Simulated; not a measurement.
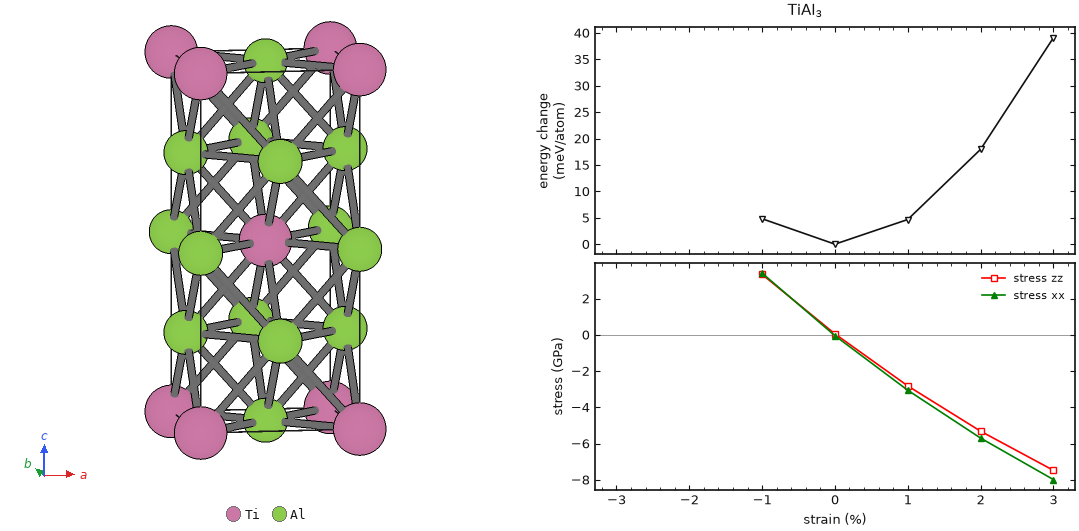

The figure shows the energy change, stress zz and stress xx against strain for TiAl₃, space group I4/mmm (No. 139). The cell is drawn beside the plot.

Cell as given: a = 3.845 Å, b = 3.845 Å, c = 8.623 Å, α = 90.00°, β = 90.00°, γ = 90.00°; 8 atoms.

Computed with an electronic-structure code: energy, stress and cell of a relaxed crystal along a series of strains, atoms and what the cell freedom names relaxed within the symmetry; stress is positive in compression; plane waves with PAW datasets, Γ-centred k mesh; energies extrapolated to zero smearing. Level: PBE, no spin polarisation.

wave cutoff 420 eV; k mesh 10×10×4; occupations Gaussian; smearing width 0.1 eV; strain kind isotropic; cell freedom cell held, all vectors scaled.

The stress yy equals the stress xx.

The points at strain −3 % and −2 % are left out of the plot. What values does the calculation give there?

```json
{"strain (%)": "-3", "energy change (meV/atom)": "46.56", "stress zz (GPa)": "11.35", "stress xx (GPa)": "11.74"}
{"strain (%)": "-2", "energy change (meV/atom)": "20.01", "stress zz (GPa)": "7.08", "stress xx (GPa)": "7.31"}
```

Time and hardware: 7 timed runs behind this (PBE single point; inputs of 8 atoms) took 7 to 15 s of wall time each (median 9.9 s), on one thread of Arm Neoverse V2 or Intel Xeon 6975P-C (Granite Rapids). The hosts were shared, and the program was a development build.
